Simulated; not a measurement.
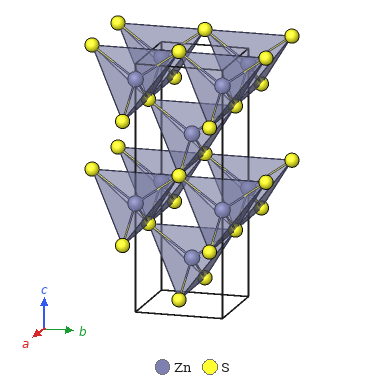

System: ZnS, space group F-43m (No. 216). The picture shows the cell.

Starting cell:
```yaml
crystal:
  lattice:
    - [-2.69451, -2.69451, 0.00000]
    - [2.69451, -2.69451, 0.00000]
    - [0.00000, 0.00000, 10.77805]
  atoms:
    - { symbol: Zn, position: [0.50000, 0.50000, 0.18750] }
    - { symbol: Zn, position: [0.00000, 0.00000, 0.43750] }
    - { symbol: Zn, position: [0.50000, 0.50000, 0.68750] }
    - { symbol: Zn, position: [0.00000, 0.00000, 0.93750] }
    - { symbol: S, position: [0.50000, 0.00000, 0.31250] }
    - { symbol: S, position: [0.00000, 0.50000, 0.56250] }
    - { symbol: S, position: [0.50000, 0.00000, 0.81250] }
    - { symbol: S, position: [0.00000, 0.50000, 0.06250] }
```

Method: rigid slide of a crystal across a plane by tilting cell vector c, one fault a cell, unrelaxed, by plane-wave density functional theory with PAW datasets, free energies less that of the undisturbed cell; scalar-relativistic. Level: r2SCAN, no spin polarisation.

wave cutoff 500 eV; k mesh 6×6×2; occupations Gaussian; smearing width 0.05 eV; k shift (0, 0, 0) (mesh steps); start relaxed; height of the cut 0 (fraction of cell vector c); slip vector (0, 1) (multiples of cell vectors a and b).

The points at slip 0.6, 0.7, 0.8 and 0.9 follow from computed ones by symmetry.

What does the calculation give for the fault energy, shear traction and gap on the k mesh against slip? The slip takes the values 0.0, 0.1, 0.2, 0.3, 0.4, 0.5, 0.6, 0.7, 0.8, 0.9.

The highest fault energy among the points, a lower bound to the barrier to rigid slip along this vector, is 18800 mJ/m² at slip 0.5; no local minimum, hence no metastable fault, shows among the points. The shear traction goes from 0 GPa at slip 0.0 to −32 GPa at 0.9, not monotonically, with a high of 176 GPa at 0.3 and a low of −176 GPa at 0.7. The gap on the k mesh stays open and runs from 2.703 eV at slip 0.0 to 2.678 eV at 0.9, with its least value, 2.483 eV, at 0.5. The spacing at cut is 1.35 Å.

| slip (fraction of the slip vector) | fault energy (mJ/m²) | shear traction (GPa) | gap on the k mesh (eV) |
| --- | --- | --- | --- |
| 0.0 | 0.0 | 0 | 2.703 |
| 0.1 | 555.9 | 32 | 2.678 |
| 0.2 | 2823.4 | 93 | 2.613 |
| 0.3 | 7998.2 | 176 | 2.546 |
| 0.4 | 15152.2 | 172 | 2.508 |
| 0.5 | 18835.7 | 0 | 2.483 |
| 0.6 | 15152.2 | −172 | 2.508 |
| 0.7 | 7998.2 | −176 | 2.546 |
| 0.8 | 2823.4 | −93 | 2.613 |
| 0.9 | 555.9 | −32 | 2.678 |

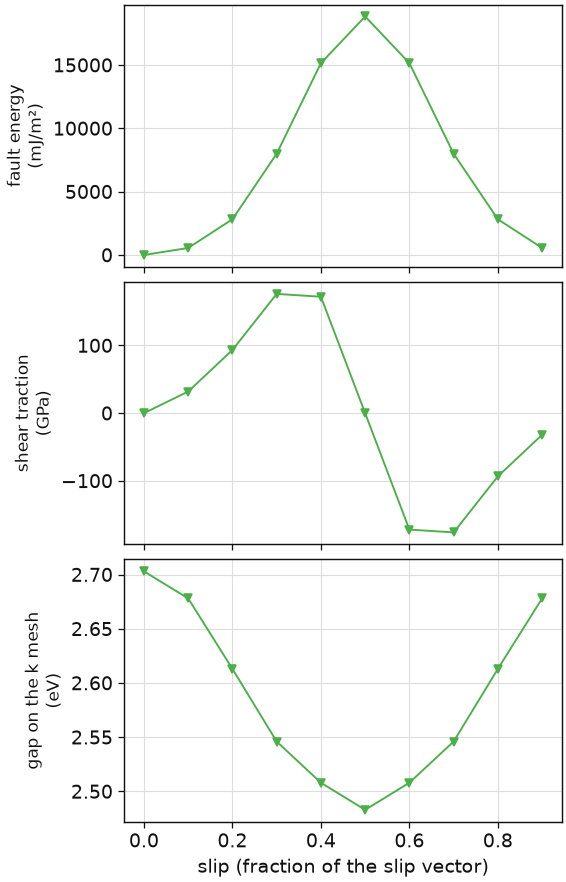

Note: atoms far too close at some points of the scan.

Timing: 6 of the runs behind this (r2SCAN single point; inputs of 8 atoms) took 15 to 33 s of wall time each (median 24 s), on 2 threads of Intel Xeon Platinum 8259CL (Skylake/Cascade Lake). Launch command: `dft run input.yaml --threads 2 --pin off --max-ram 5120MiB --backend cpu --events-out ev --progress --plain --runs-dir out`. The hosts were shared, and the program was a development build.
